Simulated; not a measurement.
Input

```
crystal:
  lattice:
    - [0.0, 2.8304, 2.8304]
    - [2.8304, 0.0, 2.8304]
    - [2.8304, 2.8304, 0.0]
  atoms:
    - { symbol: As, position: [0.75, 0.75, 0.75] }
    - { symbol: Al, position: [0.0, 0.0, 0.0] }
hamiltonian:
  xc: pbe
  pseudopotentials: { kind: paw }
kpoints:
  mp_grid: { grid: [8, 8, 8] }
scf:
  occupations: { method: fermi_dirac, width: 0.05 }
output:
  forces: true
  stress: true
  eigenvalues: true
  write_density: true
  write_potential: true
  elf: true
  volumetric_format: npy
```

Command:

```sh
dft run input.yaml --threads 2 --pin off --max-ram 5632MiB --backend cpu --events-out ev --progress --plain --runs-dir out
```

Below, planes, directions and counts refer to the conventional cell (a = 5.66 Å, b = 5.66 Å, c = 5.66 Å, α = 90.00°, β = 90.00°, γ = 90.00°).

Space group F-43m; computed pressure about 3 GPa in this cell.

Computed with an electronic-structure code, Kohn-Sham DFT of a periodic cell, PBE, built-in PAW.

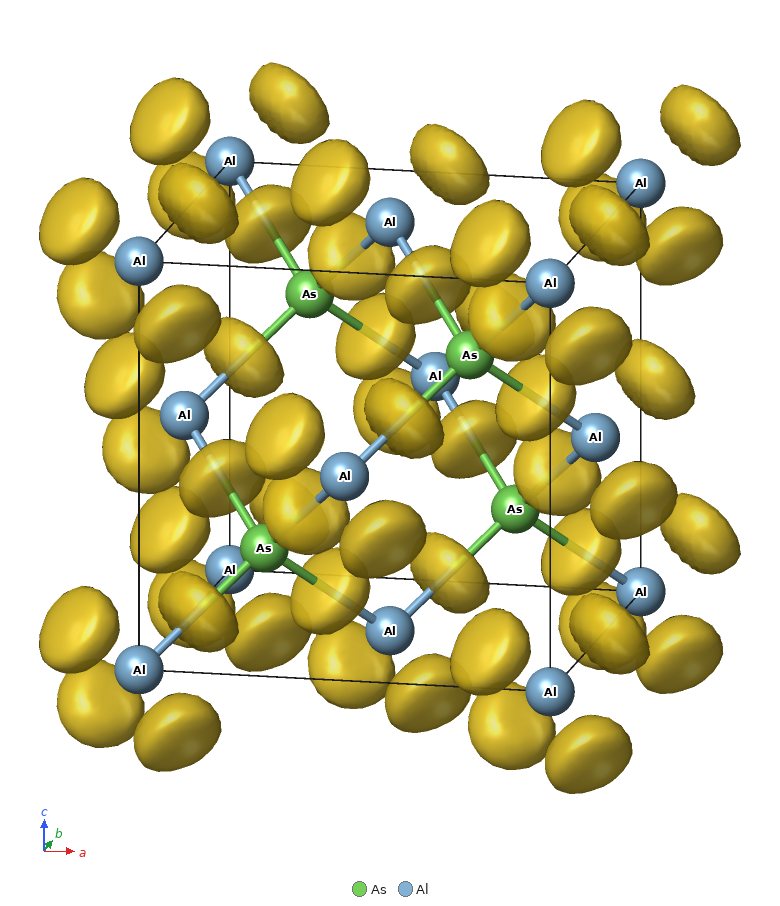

AlAs. Isosurface of the electron localisation function at 0.8 (yellow), seen slightly off an axis. Only the valence region is drawn (cores and ρ < 0.01 e/Å³ removed). Sticks mark near contacts.

In a PAW calculation such maps are meaningful between the atoms, not at the nuclei.

Question: Describe the localisation domains.

Answer: At this value the surface marks out 16 regions between bonded Al–As atoms (shared pairs), counted in one cell of 8 atoms. Regions shared between cells count once. Along the contacts the grid gives the following. Al–As (2.45 Å): the ELF peaks at about 0.90 between the atoms (localised, covalent bonding).

Question: Does the calculation give a band gap?

Answer: It is gapped, with a Kohn–Sham gap of 1.4 eV on the k-point mesh (the band edges may lie off the mesh, which would make the gap smaller).
